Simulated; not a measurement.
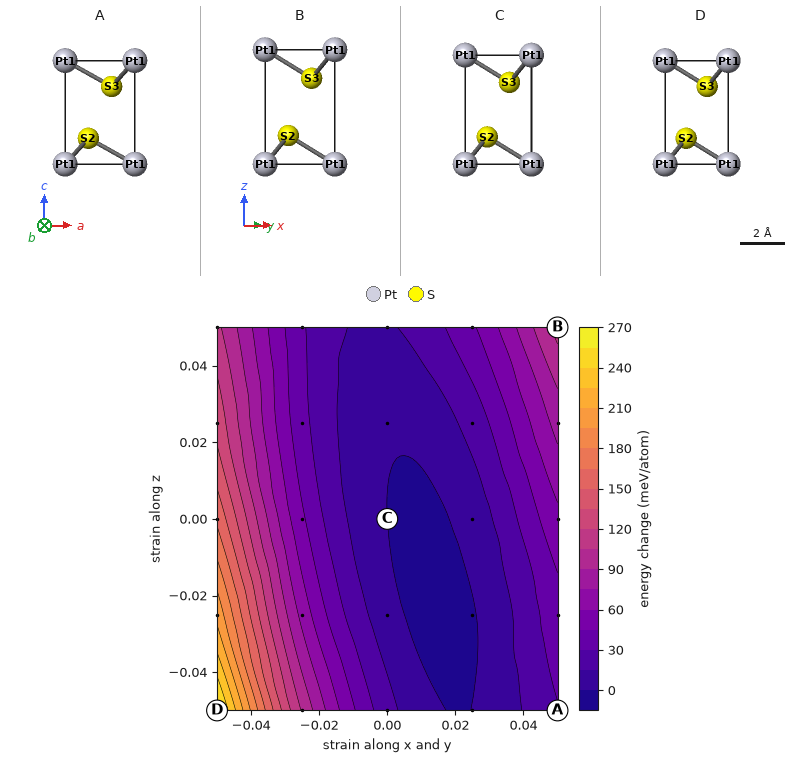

Solid PtS$_{2}$ (P-3m1): the cell is strained equally along x and y and separately along z, with the atoms kept at their fractional coordinates. x, y and z are the Cartesian axes of the input. The map is interpolated between the computed points (dots). The lettered frames are marked on it. A ball-and-stick model of the cell of the calculation, seen along the b axis.

All numbers below come from DFT PBE, scalar-relativistic, plane waves, PAW. (plane-wave cutoff 420 eV; k-point mesh 12 × 12 × 8; occupations gaussian; smearing width 0.05 eV; no spin polarisation). Energies (free energies at the smearing named) are counted from the cell as listed in its source, which wasn't relaxed.

Question: Describe the energy landscape.

Answer: In pairs of (strain along x and y; strain along z): the lowest computed point lies at (0.025, −0.025) (−0.8 meV/atom), the highest at (−0.050, −0.050) (261.4 meV/atom). The valley is tilted: raising the in-plane strain is made harder by raising the strain along z. Over the ranges scanned the energy rises more along the first axis, the in-plane strain. The pressure runs from −12.4 GPa at (0.050, 0.050) to 34.1 GPa at (−0.050, −0.050). The frames lie at A (0.050, −0.050): 29.0 meV/atom, B (0.050, 0.050): 110.4 meV/atom, C (0.000, 0.000): 0.0 meV/atom, D (−0.050, −0.050): 261.4 meV/atom.

The computed points:

Rows: strain along x and y; columns: strain along z; values in meV/atom.

|  | −0.050 | −0.025 | 0.000 | 0.025 | 0.050 |
| --- | --- | --- | --- | --- | --- |
| −0.050 | 261.4 | 205.7 | 162.2 | 130.1 | 108.9 |
| −0.025 | 103.4 | 70.4 | 47.9 | 35.4 | 32.3 |
| 0.000 | 21.0 | 5.9 | 0.0 | 2.9 | 13.9 |
| 0.025 | 0.2 | −0.8 | 6.3 | 21.1 | 43.0 |
| 0.050 | 29.0 | 39.0 | 56.3 | 80.2 | 110.4 |

Limits of the set-up: without a dispersion correction the spacing of layers or molecules that only dispersion holds together is unreliable.

Timing: 25 of the runs behind this (PBE single point; inputs of 3 atoms) took 2.6 to 4.3 s of wall time each (median 3.2 s), on one thread of Intel Xeon 6975P-C (Granite Rapids). Launch command: `dft run input.yaml --threads 1 --pin off --max-ram 2560MiB --backend cpu --events-out ev --progress --plain --runs-dir out`. The hosts were shared, and the program was a development build.
